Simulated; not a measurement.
System: Ir, space group Fm-3m (No. 225).

Starting cell:
```
CELL_PARAMETERS angstrom
0.00000 1.91970 1.91970
1.91970 0.00000 1.91970
1.91970 1.91970 0.00000
ATOMIC_POSITIONS crystal
Ir 0.00000 0.00000 0.00000
```

How it was computed, with an electronic-structure code: biaxial strain in the xy plane and strain along z of a crystal, fractional coordinates fixed, by plane-wave density functional theory with PAW datasets, free energies less that of the undisturbed cell. Level: PBEsol, no spin polarisation.

```json
{"setting": "wave cutoff", "value": "420 eV"}
{"setting": "k mesh", "value": "22×22×22"}
{"setting": "occupations", "value": "Gaussian"}
{"setting": "smearing width", "value": "0.15 eV"}
{"setting": "k shift", "value": "(0, 0, 0) (mesh steps)"}
{"setting": "start", "value": "as given"}
```

What does the calculation give for the map of the energy change over strain zz and strain xx = yy? The grid: strain zz −0.05, −0.025, 0, 0.025, 0.05 ; strain xx = yy −0.05, −0.025, 0, 0.025, 0.05.

At the origin the energy is lower than all eight neighbouring grid points, so a minimum lies at or close to the given structure. The energy change is least, 0 meV/atom, at strain zz of 0 and strain xx = yy of 0, and largest, 424 meV/atom, at strain zz of −0.05 and strain xx = yy of −0.05. Near the origin the softest direction lies along strain zz, turned by about 21° so that strain xx = yy takes the opposite sign; the curvature across the valley is 4.5 times that along it.

Energy change (meV/atom); rows strain xx = yy, columns strain zz:
```json
{"": "-0.05", "-0.05": "424", "-0.025": "290", "0": "206", "0.025": "167", "0.05": "164"}
{"": "-0.025", "-0.05": "177", "-0.025": "86", "0": "41", "0.025": "35", "0.05": "62"}
{"": "0", "-0.05": "65", "-0.025": "12", "0": "0", "0.025": "22", "0.05": "73"}
{"": "0.025", "-0.05": "61", "-0.025": "41", "0": "56", "0.025": "101", "0.05": "172"}
{"": "0.05", "-0.05": "141", "-0.025": "148", "0": "187", "0.025": "252", "0.05": "339"}
```

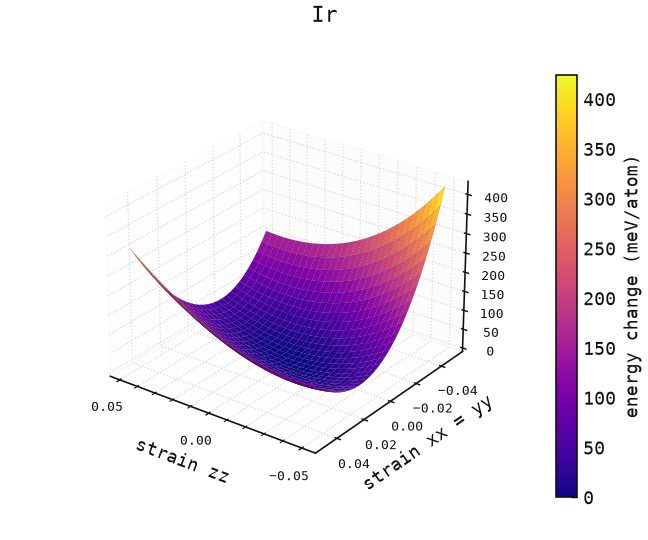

Keep in mind: reference crystal is not relaxed.

Timing: 25 of the runs behind this (PBEsol single point) took 3.2 to 13 s of wall time each (median 9.1 s), on one thread of Arm Neoverse V2 or Intel Xeon Platinum 8259CL (Skylake/Cascade Lake). Launch command: `dft run input.yaml --threads 1 --pin off --max-ram 2560MiB --backend cpu --events-out ev --progress --plain --runs-dir out`. The hosts were shared, so the times are rough. The program was a development build.
